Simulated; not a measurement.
# WN2 (P-6m2): how far a G0W0 gap depends on its settings

Aim: test how the G0W0 gap of WN2 (database structure) moves with the number of bands, the screening cutoff and the other choices.

The runs shown are made with an electronic-structure code. G0W0, plane waves. (Simulation; spin polarisation is off.)

2 further runs of the same task are left out: 1 for a known fault of the program, 1 that didn't finish. Runs told in other sessions of the task aren't counted.

### Step 1. The structure to begin with

The cell was relaxed beforehand with r2SCAN.

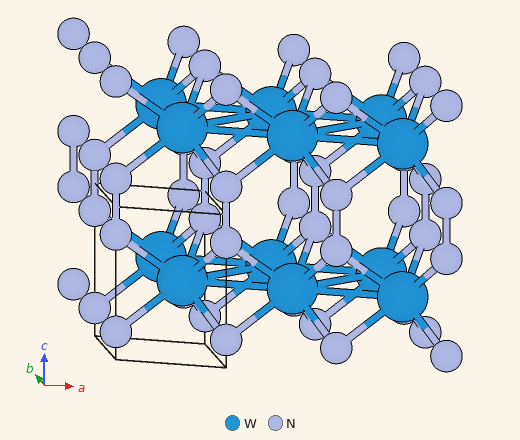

The cell seen slightly off an axis (tungsten blue, nitrogen light blue). 3×2×2 cells are drawn.

The structure in full:

```
CELL_PARAMETERS angstrom
2.91002 0.00000 0.00000
-1.45501 2.52015 0.00000
0.00000 0.00000 3.89282
ATOMIC_POSITIONS crystal
W 0.66667 0.33333 0.50000
N 0.00000 0.00000 0.81805
N 0.00000 0.00000 0.18195
```

### Step 2. From PBE, 100000 empty bands, 80 eV

input.yaml reads:

```yaml
crystal:
  lattice:
    - [2.9100206772, 0.0, 0.0]
    - [-1.4550103386, 2.520151832, 0.0]
    - [0.0, 0.0, 3.892818886]
  atoms:
    - { symbol: W, position: [0.6666666667, 0.3333333333, 0.5] }
    - { symbol: "N", position: [0.0, 0.0, 0.8180545148] }
    - { symbol: "N", position: [0.0, 0.0, 0.1819454852] }
kpoints:
  mp_grid: { grid: [6, 6, 2] }
hamiltonian:
  xc: pbe
scf:
  occupations: { method: fixed }
gw:
  n_empty_bands: 100000
  ecut_chi: 80
  qp_bands: [v1, c1]
  qp_kpoints: band_edges
  screening: { model: contour_deformation }
```

The run is started by

```sh
$ dft run input.yaml --threads 4 --pin off --max-ram 4608MiB --backend cpu --events-out ev --progress --plain --runs-dir out
```

The log of the run:

```text
Error: inconsistent input (gw.n_empty_bands, basis.ecutwfc): the count of 100012 bands up to the last of gw.n_empty_bands exceeds the smallest per-k basis n_pw = 545 of the GW NSCF pass (the SCF k-mesh) (at k = [0.166667, 0.166667, 0.000000] in reciprocal lattice vectors) — raise basis.ecutwfc, or ask for fewer bands where the run can do with them
```

Run time: 0.07 s. Hardware: 4 threads of Arm Neoverse N1, shared host; peak memory 0.076 GiB.

The program stopped this run and gives no value; its message says why. The input asks for more bands than the basis holds.

### Step 3. From PBE, 90 empty bands, 60 eV

input.yaml: that of step 2 with these lines changed.

```diff
@@ -16,4 +16,4 @@
 gw:
-  n_empty_bands: 100000
-  ecut_chi: 80
+  n_empty_bands: 90
+  ecut_chi: 60
   qp_bands: [v1, c1]
```

The run is started by

```sh
$ dft run input.yaml --threads 4 --pin off --max-ram 4608MiB --backend cpu --events-out ev --progress --plain --runs-dir out
```

The log of the run (excerpt; [...] marks lines left out):

```text
Warning: RAYON_NUM_THREADS=4 ignored (pool sized by the plan → 4); use --threads N
[...]
Pseudopotentials: kind: paw
Pseudopotential: W, paw, valence charge 14, recommended cutoff 420 eV (normal), W.paw
Pseudopotential: N, paw, valence charge 5, recommended cutoff 420 eV (normal), N.paw
Functional definition: PBE
[...]
Crystal: 3 atoms, lattice volume = 28.549 Å³
Basis set: ecut = 420 eV, 565 PW (Γ)
Bands: 16, of which v1, the nominal top of the filled ones, is band 12 counted from 1 (11 counted from 0)
Symmetry: 12 space group operations
Space group: P-6m2 (ITA 187), of the structure as read, at distance tolerance 3.1e-5 Å
k-points: 14 of 72 (time reversal used)
[...]
SCF iter   1: F=—  HF=-11153.513187 eV  |F-HF|=—  |Δ(HF+E_count)|=         —  Δρ=1.09e-2  dr2=1.86e-2  ethr=1.77e-3  ⟨swp⟩=4.4  Hψ=1056  notcnv=0  defer=22
[...]
     1    12     14.5305   -21.6705     2.8919   -18.7073  0.7303    14.4590    14.4593  root
     1    13     20.3630   -15.4815    -4.9965   -21.0614  0.7862    20.9513    20.9464  root
     2    12     15.9398   -20.2271     1.5136   -18.7114  0.7750    15.9376    15.9376  root
     2    13     19.4118   -15.8413    -4.2813   -20.6874  0.7817    19.9809    19.9766  root
    10    12     16.2375   -22.3604     3.2213   -19.2861  0.7709    16.3843    16.3846  root
    10    13     20.0635   -16.7339    -4.0966   -21.3380  0.7751    20.5744    20.5711  root
    11    12     16.8921   -21.4910     1.6819   -19.9577  0.7771    17.0404    17.0408  root
    11    13     19.4785   -16.5670    -3.7156   -20.8142  0.7850    20.0133    20.0101  root
    12    12     17.0532   -22.2710     3.2012   -19.3022  0.7775    17.2850    17.2856  root
    12    13     19.0925   -16.8745    -3.4057   -20.6652  0.7877    19.4788    19.4775  root
    13    12     17.8390   -21.2878     1.0209   -20.5650  0.7827    18.1367    18.1372  root
    13    13     19.4427   -16.0257    -4.5280   -21.0896  0.7843    19.9824    19.9785  root
```

Wall time 8.6 s (4 threads of Arm Neoverse N1, shared host); peak memory 0.37 GiB.

On its 6×6×2 mesh the gap goes from 1.25 eV (PBE) to 1.34 eV, a shift of +0.09 eV, with 90 empty bands and a screening cutoff of 60 eV. The renormalisation factors Z of the two edge bands lie between 0.73 and 0.79.

### Step 4. From LDA, 90 empty bands, 110 eV

input.yaml: that of step 3 with these lines changed.

```diff
@@ -12,3 +12,3 @@
 hamiltonian:
-  xc: pbe
+  xc: lda
 scf:
@@ -17,5 +17,5 @@
   n_empty_bands: 90
-  ecut_chi: 60
+  ecut_chi: 110
   qp_bands: [v1, c1]
   qp_kpoints: band_edges
-  screening: { model: contour_deformation }
+  screening: { model: godby_needs }
```

The run is started by

```sh
$ dft run input.yaml --threads 4 --pin off --max-ram 4608MiB --backend cpu --events-out ev --progress --plain --runs-dir out
```

The log of the run:

```text
Warning: RAYON_NUM_THREADS=4 ignored (pool sized by the plan → 4); use --threads N
Engine: dft, aarch64-unknown-linux-gnu
[... 3 set-up lines as earlier in the session ...]
Functional definition: SPW92
  exchange = slater_x
  correlation = pw_c
Crystal: 3 atoms, lattice volume = 28.549 Å³
Basis set: ecut = 420 eV, 565 PW (Γ)
Bands: 16, of which v1, the nominal top of the filled ones, is band 12 counted from 1 (11 counted from 0)
[... 2 set-up lines as earlier in the session ...]
k-points: 14 of 72 (time reversal used)
Non-local potential: W, projectors of the file, l = 0: 3, l = 1: 2, l = 2: 2, l = 3: 1
Non-local potential: N, projectors of the file, l = 0: 2, l = 1: 2, l = 2: 1
PAW form: soft (Blöchl's): semilocal exchange-correlation on the pseudo side does not see the compensation charge
PAW frozen core: W, regenerated for the run's functional, and the local potential with it (the file was generated under x = pbe(κ = 0.804, μ = 0.2195149727645171), c = pbe(β = 0.06672455060314922))
PAW frozen core: N, regenerated for the run's functional, and the local potential with it (the file was generated under x = pbe(κ = 0.804, μ = 0.2195149727645171), c = pbe(β = 0.06672455060314922))
PAW one-centre angular grid: W, 590 points (default); XC on 64 Gauss nodes
PAW one-centre angular grid: N, 110 points (default); XC on 64 Gauss nodes
Initial density: superposition of atomic densities (neutral atoms: chi_scale 0, normalization atom), corrected by the library's trained network
Initial wavefunctions: pseudopotential atomic-orbital guess
Functional: x = slater, c = lda
SCF iter   1: F=—  HF=-10879.084066 eV  |F-HF|=—  |Δ(HF+E_count)|=         —  Δρ=1.72e-2  dr2=8.12e-2  ethr=1.77e-3  ⟨swp⟩=4.4  Hψ=1052  notcnv=0  defer=20
preconditioner: auto → none  [insulator: Δε(μ)=1.167 eV  Ē_g=11.763 eV  n_scr=8 (ndim 8)  ℏωp=27.8 eV  f_vac=0.001  ε∞_Penn≈6.6]
SCF iter   2: F=—  HF=-10879.088007 eV  |F-HF|=—  |Δ(HF+E_count)|=   3.94e-3  Δρ=1.52e-2  dr2=9.47e-2  ethr=3.38e-4  ⟨swp⟩=2.1  Hψ=431  notcnv=0  defer=28
SCF iter   3: F=—  HF=-10879.068319 eV  |F-HF|=—  |Δ(HF+E_count)|=   1.97e-2  Δρ=5.29e-3  dr2=2.90e-3  ethr=3.38e-4  ⟨swp⟩=2.1  Hψ=334  notcnv=0  defer=28
SCF iter   4: F=—  HF=-10879.067852 eV  |F-HF|=—  |Δ(HF+E_count)|=   4.67e-4  Δρ=6.98e-4  dr2=4.81e-5  ethr=1.21e-5  ⟨swp⟩=2.2  Hψ=355  notcnv=0  defer=28
SCF iter   5: F=—  HF=-10879.067854 eV  |F-HF|=—  |Δ(HF+E_count)|=   1.63e-6  Δρ=1.23e-4  dr2=1.23e-6  ethr=2.00e-7  ⟨swp⟩=2.4  Hψ=357  notcnv=0  defer=8
SCF iter   6: F=-10879.067854 eV  HF=-10879.067854 eV  |F-HF|=1.90e-8  |Δ(HF+E_count)|=   5.28e-8  Δρ=1.86e-5  dr2=4.27e-8  ethr=4.17e-10  ⟨swp⟩=5.1  Hψ=885  notcnv=0
SCF 1 converged in 6 iterations: F = -10879.067854 eV  dr2 = 4.27e-8
NSCF: frozen V_eff on 14 k-points
G₀W₀ screening: q 1/14
G₀W₀ screening: q 2/14 (q-point 11)
G₀W₀ screening: q 3/14 (q-point 12)
G₀W₀ screening: q 4/14 (q-point 3)
G₀W₀ screening: q 5/14 (q-point 4)
G₀W₀ screening: q 6/14 (q-point 5)
G₀W₀ screening: q 7/14 (q-point 6)
G₀W₀ screening: q 8/14 (q-point 9)
G₀W₀ screening: q 9/14 (q-point 10)
G₀W₀ screening: q 10/14 (q-point 7)
G₀W₀ screening: q 11/14 (q-point 8)
G₀W₀ screening: q 12/14 (q-point 13)
G₀W₀ screening: q 13/14 (q-point 14)
G₀W₀ screening: q 14/14 (q-point 2)
G₀W₀ self-energy: k 1/7
G₀W₀ self-energy: k 2/7
G₀W₀ self-energy: k 3/7
G₀W₀ self-energy: k 4/7
G₀W₀ self-energy: k 5/7
G₀W₀ self-energy: k 6/7
G₀W₀ self-energy: k 7/7
SCF converged after 6 iterations
Free energy (F): -10879.067854 eV
Harris-Foulkes:  -10879.067854 eV  (|F-HF|=1.90e-8)
Internal energy: -10879.067854 eV  (E = F + TS)
E sigma→0 (E₀):  -10879.067854 eV
Fermi energy:    17.494823 eV
--- Per-component energies (eV) ---
  E_band       = -91.233037
  E_kinetic    = 715.268694
  E_local      = -1065.118432  (includes V_loc(G=0)·N_el)
  E_nonlocal   = 98.475188
  E_hartree    = 360.711089
  E_xc         = -384.183532
  E_vxc        = -391.133561  (∫ρ·V_xc dr)
  E_paw        = -8545.579613  (= ΣΔE_a)
  E_vpaw       = -170.152346  (= ΣTr[D̂ρ^β])
  E_aug_tail   = 0.000127  (compensation charges beyond the density's cutoff)
  E_ewald      = -2059.084616
  E_core_change = 0.443241  (= ΣΔE_core)
  E_smearing   = -0.000000  (= −TS)
  E_closure    = 0.000000  (closes the sum)
  Σ components = -10879.067854   (vs F -10879.067854, Δ=0.00e0)
--- Band table (eV; the first three rows and the last of 14) ---
  k-point 0: bands = ["-57.2187", "-21.4590", "-21.2206", "-21.2206", "-3.0841", "5.7958", "6.2125", "11.3788", "11.3788", "15.3663", "15.3663", "16.2753", "18.8309", "18.8309", "21.0435", "21.7605"]
  k-point 1: bands = ["-57.2183", "-21.4989", "-21.2190", "-21.2190", "-2.0332", "1.7157", "11.7569", "12.4520", "12.4520", "13.0844", "13.0844", "14.2292", "19.9416", "19.9416", "22.1154", "22.1154"]
  k-point 2: bands = ["-57.2036", "-21.4470", "-21.4181", "-21.2701", "-2.7325", "5.4793", "6.7262", "10.3844", "11.7233", "14.7852", "15.2072", "15.5600", "19.0233", "19.2531", "21.7456", "22.6472"]
  k-point 13: bands = ["-57.1499", "-21.8725", "-21.7627", "-21.2949", "-1.6145", "4.1639", "8.5895", "10.0574", "11.3319", "13.6906", "13.8289", "17.4948", "19.1587", "19.2976", "21.8402", "23.1263"]
--- G₀W₀: ω_p = 34.0463 eV, 72 q-points, 90 empty bands' worth ---
  eigenvalues of the whole cell's RPA ε∞ on this k-mesh (on a slab, of 1 + 4πα/V) = 12.1705, 15.8821, 15.8821; static W/v taken at q = 0 is 0.074911
  GN-PPA: 160796/406663 pairs with Re ω̃² < 0 across q-mesh
  gw.qp_kpoints: band_edges: 7 of 14 stored k-points solved, in 1 pass; an edge of the gap read off the rows below is read off those points alone
    valence top: of the k-points left out ik 7 came nearest to being solved in a further pass, in band 12 (counted from 1, as in the quasiparticle table): it holds the edge there only if its correction is more favourable than any solved in that band by at least 1.059 eV; those differ by 0.391 eV
    conduction bottom: of the k-points left out ik 8 came nearest to being solved in a further pass, in band 13 (counted from 1, as in the quasiparticle table): it holds the edge there only if its correction is more favourable than any solved in that band by at least 0.746 eV; those differ by 0.215 eV
    ik  band        ε_KS         Σx   Σc(E_QP)       V_xc       Z   E_QP_lin       E_QP  E_QP is
     0    12     16.2753   -20.2346     0.9478   -19.5381  0.8147    16.5265    16.5267  root
     0    13     18.8309   -15.6884    -4.2516   -20.7682  0.8096    19.6613    19.6591  root
     1    12     14.2292   -21.6527     2.6391   -19.0177  0.8010    14.2333    14.2333  root
     1    13     19.9416   -15.4529    -5.1106   -21.4329  0.8178    20.8137    20.8109  root
     2    12     15.5600   -20.1817     1.2834   -19.0679  0.8131    15.7295    15.7296  root
     2    13     19.0233   -15.8135    -4.4066   -21.0303  0.8122    19.8357    19.8336  root
    10    12     15.9156   -22.3277     2.9927   -19.5103  0.7988    16.0907    16.0909  root
    10    13     19.6952   -16.6803    -4.2160   -21.6676  0.8122    20.4684    20.4665  root
    11    12     16.5558   -21.4840     1.4842   -20.2652  0.8066    16.8211    16.8213  root
    11    13     19.1614   -16.5638    -3.8424   -21.1135  0.8106    19.8699    19.8686  root
    12    12     16.7322   -22.2317     2.9671   -19.5080  0.7977    16.9754    16.9756  root
    12    13     18.7264   -16.8151    -3.5347   -21.0038  0.8167    19.3814    19.3803  root
    13    12     17.4948   -21.2853     0.8115   -20.8693  0.8060    17.8901    17.8904  root
    13    13     19.1587   -16.0181    -4.6167   -21.3468  0.8106    19.8723    19.8706  root
```

Wall time 9.4 s (4 threads of Arm Neoverse N1, shared host); peak memory 0.37 GiB.

On its 6×6×2 mesh the gap goes from 1.23 eV (LDA) to 1.49 eV, a shift of +0.26 eV, with 90 empty bands and a screening cutoff of 110 eV. The renormalisation factors Z of the two edge bands lie between 0.80 and 0.82.

### Step 5. Results

```
start  potentials  frequencies  empty bands  cutoff (eV)   mesh  Kohn-Sham gap (eV)  G0W0 gap (eV)
  PBE         PAW         full           90           60  6×6×2                1.25           1.34
  LDA         PAW         pole           90          110  6×6×2                1.23           1.49
```

Gaps are those on each run's own mesh. Runs that failed or were set aside have no row.

**Reading.** Over the runs in the table the G0W0 gap on the mesh spans 1.34 to 1.49 eV, and the shift from the starting levels +0.09 to +0.26 eV; where more than one setting differs between two runs, no single one explains their difference. G0W0 values are finite-basis, finite-mesh values. Spin-orbit coupling is left out.
